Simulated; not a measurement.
## Run report: Ta35AlN18, geometry relaxation (part 2 of 3)

Ta35AlN18 (defect cell, 54 atoms in the cell); DFT PBE, scalar-relativistic, plane waves, PAW, spin-polarised; cutoff 420 eV, 3×3×1 k-mesh, Gaussian smearing of 0.05 eV, collinear spins. The structure derives from a Materials Project entry.

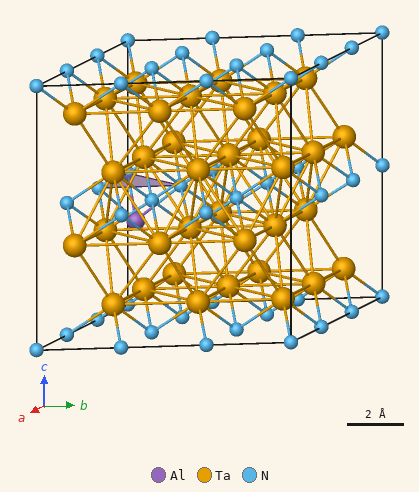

Fig. 1: The geometry at step 4 of the log (polyhedral view of the cell of the calculation, seen slightly off an axis; polyhedra are completed across the faces of the cell).

**Log, continued**
```
SCF iter   1: F=—  HF=-355121.580803 eV  |F-HF|=—  |Δ(HF+E_count)|=         —  Δρ=4.80e-4 (↑4.66e-4 ↓4.80e-4)  dr2=2.45e-2  dr2_m=1.70e-4  M=-0.000 μB ∫|m|=0.007 μB  β_m=0.65  ethr=2.25e-5  ⟨swp⟩=2.7  Hψ=5335  notcnv=0  defer=456
preconditioner: auto → Resta (q_TF=auto, 2.598 Å⁻¹)  ε∞=9.5  [insulator: Δε(μ)=0.075 eV  Ē_g=7.708 eV  σ=0.050 eV  W_gap=0.71  n_scr=212 (ndim 8)  ℏωp=22.4 eV  f_vac=0.000  D(μ)=20.81/eV (n_scr^D=144)  ε∞_Penn≈9.5]
spin=Collinear: Resta preconditioning applied to the charge; magnetization (m = ρ↑ − ρ↓) channel mixes plain (no charge-response kernel on spin).
SCF iter   2: F=—  HF=-355121.581008 eV  |F-HF|=—  |Δ(HF+E_count)|=   2.05e-4  Δρ=2.80e-4 (↑2.75e-4 ↓2.80e-4)  dr2=1.05e-2  dr2_m=3.51e-5  M=-0.000 μB ∫|m|=0.004 μB  β_m=0.39  ethr=4.47e-6  ⟨swp⟩=2.0  Hψ=4363  notcnv=0  defer=456
SCF iter   3: F=—  HF=-355121.580281 eV  |F-HF|=—  |Δ(HF+E_count)|=   7.27e-4  Δρ=1.59e-4 (↑1.50e-4 ↓1.59e-4)  dr2=7.04e-4  dr2_m=2.95e-5  M=-0.000 μB ∫|m|=0.003 μB  β_m=0.58  ethr=1.92e-6  ⟨swp⟩=2.0  Hψ=3406  notcnv=0  defer=456
SCF iter   4: F=—  HF=-355121.580193 eV  |F-HF|=—  |Δ(HF+E_count)|=   8.81e-5  Δρ=4.74e-5 (↑4.66e-5 ↓4.74e-5)  dr2=2.05e-4  dr2_m=1.52e-6  M=-0.000 μB ∫|m|=0.001 μB  β_m=0.55  ethr=1.28e-7  ⟨swp⟩=2.0  Hψ=4506  notcnv=0  defer=456
SCF iter   5: F=—  HF=-355121.580174 eV  |F-HF|=—  |Δ(HF+E_count)|=   1.84e-5  Δρ=1.34e-5 (↑1.34e-5 ↓1.27e-5)  dr2=4.51e-6  dr2_m=2.90e-8  M=-0.000 μB ∫|m|=0.000 μB  β_m=0.64  ethr=3.75e-8  ⟨swp⟩=2.0  Hψ=3992  notcnv=0  defer=456
SCF iter   6: F=—  HF=-355121.580174 eV  |F-HF|=—  |Δ(HF+E_count)|=   2.49e-7  Δρ=5.23e-6 (↑5.16e-6 ↓5.23e-6)  dr2=1.07e-6  dr2_m=6.47e-9  M=-0.000 μB ∫|m|=0.000 μB  β_m=0.70  ethr=8.22e-10  ⟨swp⟩=2.0  Hψ=4467  notcnv=0  defer=456
SCF iter   7: F=—  HF=-355121.580174 eV  |F-HF|=—  |Δ(HF+E_count)|=   9.95e-9  Δρ=1.55e-6 (↑1.53e-6 ↓1.55e-6)  dr2=3.67e-7  dr2_m=9.77e-10  M=-0.000 μB ∫|m|=0.000 μB  β_m=0.64  ethr=1.96e-10  ⟨swp⟩=2.0  Hψ=4469  notcnv=0  defer=456
SCF iter   8: F=-355121.580174 eV  HF=-355121.580174 eV  |F-HF|=8.27e-9  |Δ(HF+E_count)|=   1.80e-8  Δρ=7.19e-7 (↑7.19e-7 ↓7.06e-7)  dr2=1.57e-8  dr2_m=4.33e-10  M=-0.000 μB ∫|m|=0.000 μB  ethr=1.82e-11  ⟨swp⟩=2.0  Hψ=7919  notcnv=0
the starting moments were not kept: the SCF closed with an absolute magnetisation of 3.4e-5 μB, where they sum to 2 μB in size (4 sites). That is at most 0.1 of that sum. Measured as dr2_m measures the in/out step, that magnetisation stands 2.2e-11 eV from none, at or under the dr2_threshold of 1.0e-7 eV: it is no larger than a step whose dr2_m would equal this threshold.
SCF 4 converged in 8 iterations: F = -355121.580174 eV  dr2 = 1.57e-8
  greatest PAW one-centre occupation: 0.999 electrons in one spin orbital (limit 2), on the Ta atom at site 18 (counted from 0), in its partial waves of l = 0
relax step   4: F+E_penalty+E_count = -355121.58017387 eV  Δ(F+E_penalty+E_count) = -7.543e-3 eV  max|allowed force component| = 4.063e-2 eV/Å  Δτ_max = 0.0185 Å  (8 SCF iters, accepted)
```

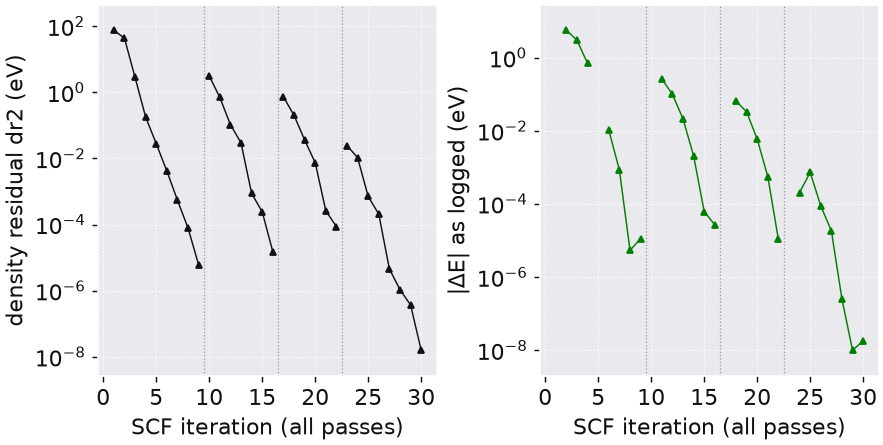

Fig. 2: Convergence of the self-consistent field: density residual dr2 and size of the energy change against the SCF iteration. The dotted lines part the SCF passes of the relaxation: geometry steps, rejected trials and re-solves on a re-selected basis. The passes take 9, 7, 6 and 8 iterations.

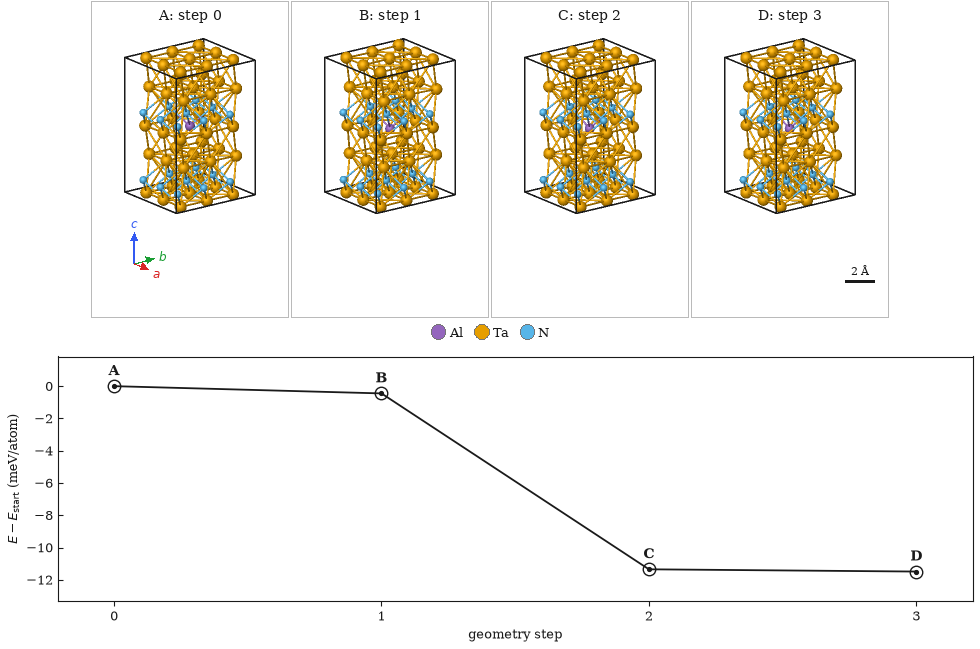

Fig. 3: Frames of the relaxation (ball-and-stick view of the cell of the calculation (origin shifted), seen slightly off an axis) above the curves, on which the letters mark them (the first geometry is step 0 here and step 1 in the log).

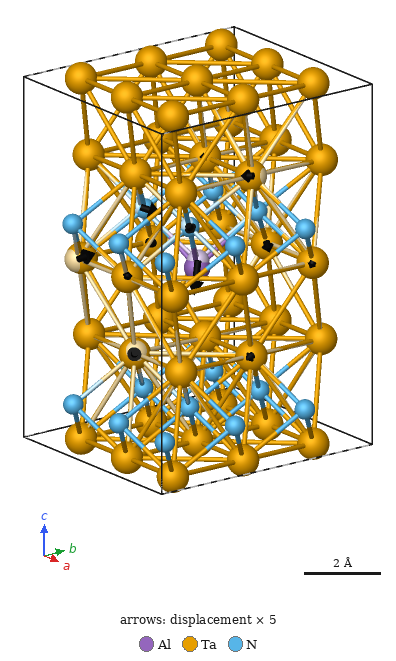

Fig. 4: Start (faint) and end (solid) with the displacements as black arrows, magnified 5 times (ball-and-stick view of the cell of the calculation (origin shifted), seen slightly off an axis). Al1 moves most: 0.19 Å. Largest moves by element: Al 0.19 Å, N 0.12 Å, Ta 0.11 Å. The cell stays as it was. Among the contacts that change: Ta13–Ta17 3.251 → 3.092 Å, Al1–N46 2.106 → 2.234 Å, Ta15–Ta17 3.015 → 3.123 Å, Ta36–N38 2.138 → 2.246 Å. Among the angles that change: Al1–N38–Ta20 85.4° → 93.5°, N38–Al1–N46 91.6° → 84.6°, N44–Al1–N46 90.7° → 84.5°. After 3 geometry steps the energy has fallen by 11.5 meV per atom. Largest force component: 1.4 eV/Å at the start, 0.041 eV/Å at the end. (Atoms are counted from 1 in the order of the input.)

```
SCF converged after 8 iterations
Magnetization: -0.0000 μB (274.0000 up, 274.0000 down)
Absolute magnetization: 0.0000 μB (∫|ρ↑−ρ↓|, with the PAW one-centre terms)
Spin contamination: 0.0000 ħ² per cell (⟨S²⟩ above its minimum at these occupations)
Per-site moments (μB) at R_I (Å): [(-4.8463884512436436e-8, 0.9214564868666875), (-2.3881220033358417e-7, 0.9003755516318378), (-2.856181377955882e-7, 0.8997429234892562), (1.4927046318233385e-8, 0.9003749704016488), (-3.059929901381839e-7, 0.8991014701146471), (-1.067437181599642e-7, 0.9001665088062102), (-1.1490629680556289e-7, 0.8989055079337172), (-2.7247010807425934e-8, 0.8997500940362404), (-3.0373022136764003e-7, 0.8989171073547982), (7.701110623183566e-8, 0.9003464458013827), (8.977466922263873e-8, 0.900178339296154), (-3.225779355109006e-8, 0.9017095213002767), (-2.0541046659745282e-7, 0.8993245722808537), (-7.168629024698342e-8, 0.9003400965977478), (1.4119659107567902e-7, 0.9015020344605056), (-2.2799674724990263e-7, 0.904224210958911), (-3.248799156074698e-7, 0.8991539120451499), (-4.1078844410383655e-8, 0.9000409910050032), (5.026582233920607e-7, 0.8970330581389001), (-3.9088653276332523e-7, 0.8930351276620487), (-1.2857104905220935e-7, 0.8992686991291468), (8.088100896413145e-8, 0.900198439279285), (4.331635928917216e-7, 0.897007261857543), (-3.9839544547508767e-7, 0.8936005651417283), (5.33529464919994e-7, 0.8975138431488215), (-5.935873748013029e-7, 0.8932809999291341), (-1.8312277032496697e-7, 0.9032894907268398), (-5.984591004482414e-7, 0.8992212698923802), (-3.7800159742522414e-7, 0.9030145828674728), (-3.1422186464537193e-7, 0.8995315191414359), (-1.377217667229572e-7, 0.9001198259541393), (-3.8934376212409715e-8, 0.9002517173716168), (-8.242740357410742e-8, 0.8997735838397074), (-1.6133733218753525e-9, 0.9009080390465143), (-2.931290299017613e-7, 0.9031109329784173), (-1.8107815279111617e-7, 0.8996860605682859), (8.998192329233802e-8, 0.9003755516318378), (4.0899609122294217e-7, 0.8936044600299498), (1.1125628479163196e-7, 0.8970330581389001), (5.1175299998679624e-8, 0.9002517173716168), (1.1698791018597848e-7, 0.897007261857543), (-1.5532187661583805e-8, 0.900198439279285), (6.970648575588573e-8, 0.900509142103632), (4.038659759625282e-7, 0.8935895890478823), (4.9090525110830565e-8, 0.901025235525359), (6.834988402757994e-7, 0.8930351276620487), (5.965359154207281e-8, 0.8992686991291468), (1.4048969914884053e-7, 0.8992212698923802), (2.516173458951731e-8, 0.9001198259541393), (1.529335971010671e-7, 0.8997346955484846), (1.2668577011695168e-7, 0.8975138431488215), (-4.255601133280375e-8, 0.9009179250662686), (6.329633561616738e-8, 0.8997735838397074), (1.6530630449948683e-7, 0.8996860605682859)]
Free energy (F): -355121.580174 eV
Harris-Foulkes:  -355121.580174 eV  (|F-HF|=8.27e-9)
Internal energy: -355121.552889 eV  (E = F + TS)
E sigma→0 (E₀):  -355121.566532 eV
Entropy (-TS):   -0.027285 eV (-0.505 meV/atom)
Fermi energy:    19.203765 eV
--- Per-component energies (eV) ---
  E_band       = -3259.733635
  E_kinetic    = 15196.800231
  E_local      = -22800.267345  (includes V_loc(G=0)·N_el)
  E_nonlocal   = 1314.353027
  E_hartree    = 7949.438410
  E_xc         = -8782.465345
  E_vxc        = -8566.765723  (∫ρ·V_xc dr)
  E_paw        = -296637.819866  (= ΣΔE_a)
  E_vpaw       = -4302.738316  (= ΣTr[D̂ρ^β])
  E_aug_tail   = 0.007006  (compensation charges beyond the density's cutoff)
  E_ewald      = -51361.599007
  E_smearing   = -0.027285  (= −TS)
  E_closure    = -0.000000  (closes the sum)
  Σ components = -355121.580174   (vs F -355121.580174, Δ=0.00e0)
--- Forces (eV/Å), atoms counted from 1 ---
  atom   1  Al     0.00043633    -0.00286265    -0.01635420
  atom   2  Ta     0.00523564     0.01387254     0.00658594
  atom   3  Ta     0.00585878     0.01270595     0.02470709
  atom   4  Ta     0.00534229    -0.00311297     0.00610952
  atom   5  Ta     0.01106030    -0.00565130     0.00350471
  atom   6  Ta    -0.00092801     0.00098062     0.00900891
  atom   7  Ta     0.00930160     0.00840990     0.03017030
  atom   8  Ta     0.01153710     0.00113697    -0.02320831
  atom   9  Ta     0.00879040     0.00777178     0.01487953
  atom  10  Ta    -0.01325134     0.00182613     0.01004419
  atom  11  Ta     0.00009357     0.00132454    -0.02196664
  atom  12  Ta     0.00370941     0.01044996    -0.01824262
  atom  13  Ta    -0.00386626    -0.00414570     0.01132909
  atom  14  Ta    -0.00622134     0.00429271    -0.00122491
  atom  15  Ta     0.00126997     0.00192168     0.00072484
  atom  16  Ta    -0.00191064    -0.01404028    -0.01387830
  atom  17  Ta    -0.00702613    -0.01582709     0.02845035
  atom  18  Ta    -0.00360473     0.00022291    -0.01510689
  atom  19  Ta     0.01845063    -0.00365868     0.02180400
  atom  20  Ta     0.00743841    -0.01658267    -0.00074349
  atom  21  Ta    -0.00751756     0.00314947     0.00084333
  atom  22  Ta     0.00692313    -0.00672045     0.00195114
  atom  23  Ta     0.00578965     0.02198809     0.02090887
  atom  24  Ta    -0.00836143     0.01578881     0.00421348
  atom  25  Ta    -0.02534412    -0.00861280     0.01452253
  atom  26  Ta    -0.00542682    -0.01064823    -0.00550309
  atom  27  Ta    -0.00092999     0.00468967    -0.00832631
  atom  28  Ta    -0.00306505     0.02700032     0.01386220
  atom  29  Ta     0.00507692    -0.00981693     0.00880235
  atom  30  Ta     0.03312859    -0.01367435     0.00965367
  atom  31  Ta     0.00953180    -0.00441393    -0.01212936
  atom  32  Ta    -0.00757295     0.01458549     0.01166035
  atom  33  Ta    -0.00391870     0.00734596     0.00909945
  atom  34  Ta     0.01647256    -0.00069936    -0.01354892
  atom  35  Ta    -0.00298444     0.00447821     0.00792317
  atom  36  Ta    -0.03608618    -0.02239552     0.00856761
  atom  37  N      0.01148718    -0.00907066    -0.00156521
  atom  38  N     -0.00044269     0.00197687    -0.03745415
  atom  39  N     -0.00288735     0.00228576    -0.00313439
  atom  40  N      0.00136896     0.00096371    -0.00475580
  atom  41  N     -0.00002962    -0.00309255    -0.00285742
  atom  42  N     -0.00573436     0.00398601    -0.00472567
  atom  43  N     -0.00549691    -0.00328048    -0.00117098
  atom  44  N     -0.00307414    -0.00496555    -0.03638111
  atom  45  N      0.00440680    -0.00372943    -0.00281856
  atom  46  N     -0.00574431     0.01751348    -0.04063525
  atom  47  N     -0.00532000    -0.00265091    -0.00192772
  atom  48  N      0.00245090     0.00077250    -0.00119581
  atom  49  N      0.00432232     0.00118390     0.00545839
  atom  50  N     -0.00333966    -0.01227665    -0.00210734
  atom  51  N     -0.01204475     0.00058676    -0.00002591
  atom  52  N     -0.00051650    -0.00838524     0.00526917
  atom  53  N      0.00341667    -0.00528989     0.00234868
  atom  54  N     -0.01025533     0.00238885    -0.00143871
  max |Σ_I F_I| component: 2.42e-5 eV/Å
--- Relaxed structure (4 steps of the walk, 4 accepted, 0 SCFs on fresh bases) ---
  F+E_penalty+E_count = -355121.58017387 eV   max|allowed force component| = 4.063e-2 eV/Å
  atoms:
    - { symbol: Al, position: [0.22243654057565967, 0.11107357926236566, 0.3545120006190647] }
    - { symbol: Ta, position: [0.2222023854016126, 0.11072392409324361, 0.8736787695501786] }
    - { symbol: Ta, position: [0.22246009680373346, 0.4423958599201123, 0.3745817525232162] }
    - { symbol: Ta, position: [0.22254575913239275, 0.44405032389958665, 0.8728915426848225] }
    - { symbol: Ta, position: [0.2225112511156798, 0.779534958815789, 0.3747260585368671] }
    - { symbol: Ta, position: [0.22257798587132457, 0.7778604770464466, 0.8728752816135741] }
    - { symbol: Ta, position: [0.5536216575488065, 0.11057329551110172, 0.3744585206640169] }
    - { symbol: Ta, position: [0.5552462258292705, 0.1106255413271655, 0.8731909234238205] }
    - { symbol: Ta, position: [0.5535906519883004, 0.4424768345781202, 0.3746651560310025] }
    - { symbol: Ta, position: [0.5554419704142917, 0.44399853771843417, 0.8729013474788573] }
    - { symbol: Ta, position: [0.555727688842014, 0.7775822732013148, 0.373187581929512] }
    - { symbol: Ta, position: [0.5555361405371428, 0.7773363844021751, 0.8733646553337931] }
    - { symbol: Ta, position: [0.890760150419957, 0.11070963230923968, 0.3746637979417161] }
    - { symbol: Ta, position: [0.8890849211282937, 0.1105801173834617, 0.8729390455306426] }
    - { symbol: Ta, position: [0.8889177390088909, 0.4441830267932177, 0.3730235801345815] }
    - { symbol: Ta, position: [0.8891821235098157, 0.44433784167373347, 0.8734118328511483] }
    - { symbol: Ta, position: [0.890909351707047, 0.7796397902227197, 0.3744331211425134] }
    - { symbol: Ta, position: [0.8891520246840539, 0.7778800678345823, 0.8731580185843728] }
    - { symbol: Ta, position: [0.11066614686044464, 0.22237310216464834, 0.12924960907453648] }
    - { symbol: Ta, position: [0.11238445170572521, 0.22114509471800428, 0.6287928834111124] }
    - { symbol: Ta, position: [0.11156464695301185, 0.5553763194244116, 0.12838881493875037] }
    - { symbol: Ta, position: [0.11167589973268988, 0.555636554197862, 0.6291642171623241] }
    - { symbol: Ta, position: [0.11069885028854393, 0.8876931459089503, 0.12927068076801798] }
    - { symbol: Ta, position: [0.1123131672304728, 0.8906263094102057, 0.6287434197574404] }
    - { symbol: Ta, position: [0.44558691215017665, 0.22245416884443153, 0.12926894674062847] }
    - { symbol: Ta, position: [0.442578328096337, 0.22103620827671244, 0.628859915246589] }
    - { symbol: Ta, position: [0.4440836630306901, 0.5542684636065065, 0.13065779556510532] }
    - { symbol: Ta, position: [0.4452403603365887, 0.5566428990757346, 0.627578714142052] }
    - { symbol: Ta, position: [0.4440977478267891, 0.8891882241970521, 0.13045235703248595] }
    - { symbol: Ta, position: [0.4451934770831976, 0.8880195096664558, 0.6277784633685713] }
    - { symbol: Ta, position: [0.7777654506183505, 0.22181027609781892, 0.12853295006287743] }
    - { symbol: Ta, position: [0.7776160120184924, 0.22132804670253853, 0.6290811623820258] }
    - { symbol: Ta, position: [0.7778344965521689, 0.5553271807183939, 0.12827239338464322] }
    - { symbol: Ta, position: [0.7774991898856594, 0.5556144111691416, 0.6293468450800519] }
    - { symbol: Ta, position: [0.7787593210185213, 0.8890344781945362, 0.13042203171271363] }
    - { symbol: Ta, position: [0.7768285100749648, 0.8881315879159263, 0.627821722321183] }
    - { symbol: N, position: [8.456790223903838e-5, -0.00010388283937773429, 0.000983240746117785] }
    - { symbol: N, position: [0.007313665223299351, 0.0033278472079787515, 0.4992069374808123] }
    - { symbol: N, position: [0.0008151773923800454, 0.33233766722845587, 0.0006579684416830245] }
    - { symbol: N, position: [-0.0002824233734468051, 0.33350866271158125, 0.5018158183140488] }
    - { symbol: N, position: [0.0009605150858439382, 0.6678811281173913, 0.0006861193071675141] }
    - { symbol: N, position: [-0.00037124737335708646, 0.6656126084156239, 0.501827211734249] }
    - { symbol: N, position: [0.3333990842202394, -0.00023887005474930665, 0.000991796686377186] }
    - { symbol: N, position: [0.329980029820731, 0.0034693478537945986, 0.4991734429926529] }
    - { symbol: N, position: [0.33344616827197704, 0.33310709997978166, 0.0009487992436124358] }
    - { symbol: N, position: [0.32970268875309533, 0.32551394206361056, 0.49906928980539456] }
    - { symbol: N, position: [0.33359475304579295, 0.6664432335107269, 0.0014639199270125212] }
    - { symbol: N, position: [0.3334116692109846, 0.666443552458693, 0.5001962223476784] }
    - { symbol: N, position: [0.6667071019915973, -0.0003644431863537788, 0.0014088870186783281] }
    - { symbol: N, position: [0.6668529104175033, -0.0001354465437213241, 0.5002076268550303] }
    - { symbol: N, position: [0.6655587042793966, 0.3323828716056382, 0.0006537202438585843] }
    - { symbol: N, position: [0.6675623428948435, 0.3335623117724109, 0.5017300476972246] }
    - { symbol: N, position: [0.6666345544642522, 0.6664091234957223, 0.0014296906346876774] }
    - { symbol: N, position: [0.6670447921915169, 0.6665390812206493, 0.5001919330989056] }
```

The run behind this (54 atoms in its input) took 70 s on 8 threads of AMD EPYC 9R45 (Zen 5), with a peak memory of 8.2 GiB. The command was `dft run input.yaml --threads 8 --pin off --max-ram 16384MiB --backend cpu --events-out ev --progress --plain --runs-dir out`. The host was shared with other jobs. The program was a development build.
